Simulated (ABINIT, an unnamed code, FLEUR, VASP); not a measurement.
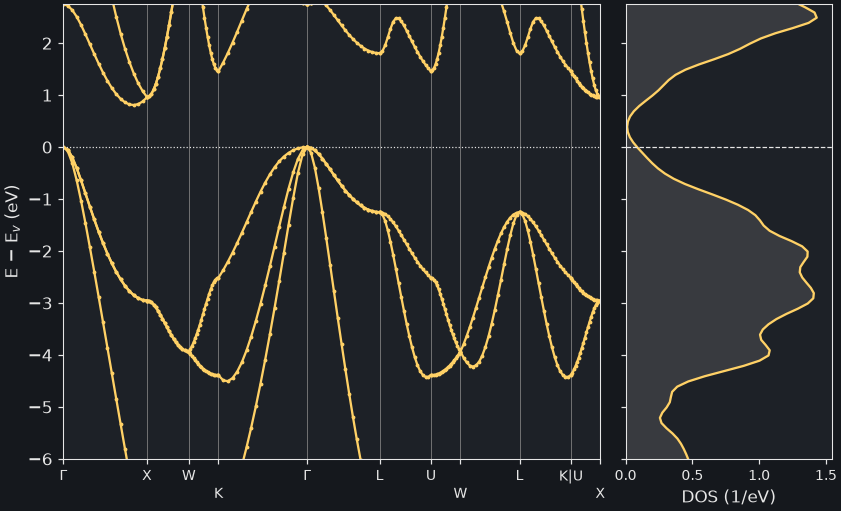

Band structure and density of states. Energies are counted from the top of the valence band. The DOS curve is built from the levels of the k mesh with Gaussians 0.55 eV wide, which also blur the band edges; ripples of that width can come from the mesh.

Q: Which of these calculations gave it?
A. fluorite-type PbO2, space group Fm-3m, 3 atoms in the primitive cell (cubic a = 5.404 Å); LDA
B. diamond-type Si, space group Fd-3m, 2 atoms in the primitive cell (cubic a = 5.469 Å); r2SCAN
C. CdI2-type TiSe2, space group P-3m1 (No. 164), 3 atoms in the cell (a = 3.536 Å, c = 6.004 Å (hexagonal axes)); LDA (Moruzzi-Janak-Williams)
D. hcp Re, space group P6_3/mmc (No. 194), 2 atoms in the cell (a = 2.761 Å, c = 4.458 Å (hexagonal axes)); PBE

A: B. The material is gapped. The gap along this path is 0.81 eV and indirect, from the valence-band top at Γ to the conduction-band bottom between Γ and X; the smallest direct gap is 2.75 eV, at Γ. Three bands meet at the valence-band top at Γ: it is triply degenerate (spin aside). The direct gaps are 3.98 eV at K, 3.92 eV at X and 3.06 eV at L. A face-centred cubic lattice: the path Γ–X–W–K–Γ–L–U–W–L–K|U–X runs through the special points of its Brillouin zone.

Method: r2SCAN, VASP PAW PBE potentials, release 64 (Si), no spin polarisation, no spin-orbit coupling, 10×10×10 k mesh, 520 eV cutoff, Gaussian smearing of 0.02 eV (VASP).

The PAW data sets were made with another functional. LDA, GGA and most meta-GGA functionals understate gaps.

How long it took:

- VASP: 26 s of wall time on 4 cores (one MPI rank each) of an Intel Xeon 6975P-C (Granite Rapids), started by `mpirun -np 4 vasp_std > vasp.out`.

The time is that of one run on a host shared with other jobs, which can slow it.
